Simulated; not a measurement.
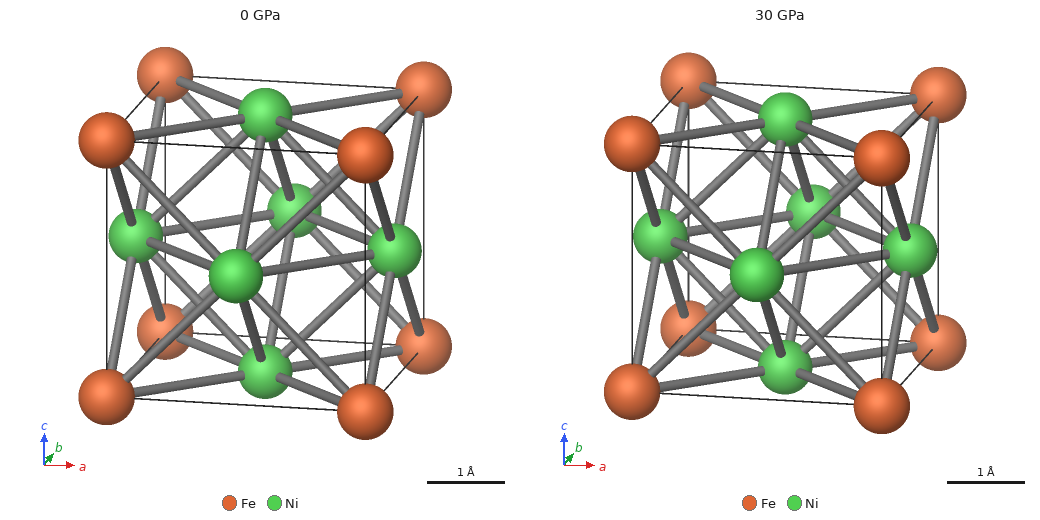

FeNi3, Cu₃Au (L1₂) type, space group Pm-3m (No. 221), relaxed (cell and atoms) under a series of hydrostatic pressures; the conventional cell is drawn at the lowest and the highest, to one scale (sticks follow a distance rule). The start was a structure as deposited in the Crystallography Open Database.

Alike in all runs: unnamed code; functional PBEsol; potentials built-in PAW; cutoff 420 eV; k mesh 8 × 8 × 8 on the run's cell of 4 atoms; occupations fermi-dirac, width 0.05 eV; collinear spin, ferromagnetic start; no spin-orbit coupling.

| pressure (GPa) | volume (Å³/atom) | a (Å) | moment (μB/atom) |
| --- | --- | --- | --- |
| 0.0 | 10.616 | 3.489 | 1.18 |
| 2.0 | 10.522 | 3.478 | 1.18 |
| 5.0 | 10.390 | 3.464 | 1.17 |
| 10.0 | ? | ? | ? |
| 20.0 | 9.845 | 3.402 | 1.13 |
| 30.0 | 9.559 | 3.369 | 1.12 |

Question: Fit a third-order Birch-Murnaghan equation to the rows given and use it to fill in the volume that is left out.

Answer: The fit gives V0 = 10.62 Å³/atom, B0 = 220 GPa and B0′ = 5.0, which puts the volume at 10.0 GPa at 10.19 Å³/atom. The run gave volume 10.189 Å³/atom; a 3.441 Å; moment 1.15 μB/atom.

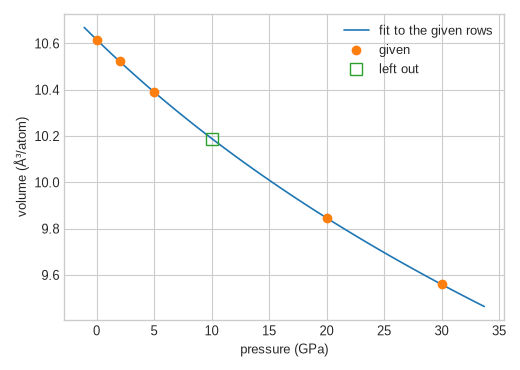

Volume against pressure, with the fit. The structure was kept in its own symmetry, so a change to another phase within this range wouldn't be seen.

Caveat: the plane-wave basis is chosen anew once the cell has moved, so the energies of steps on either side of that aren't comparable.

Timing: 6 timed runs behind this (PBEsol cell relaxation; inputs of 4 atoms) took 50 to 80 s of wall time each (median 62 s), on one thread of Intel Xeon at 2.3 GHz. Launch command: `dft run input.yaml --threads 1 --pin off --max-ram 3584MiB --backend cpu --events-out ev --progress --plain --runs-dir out`. The hosts were shared, so the times are rough. The program was a development build.
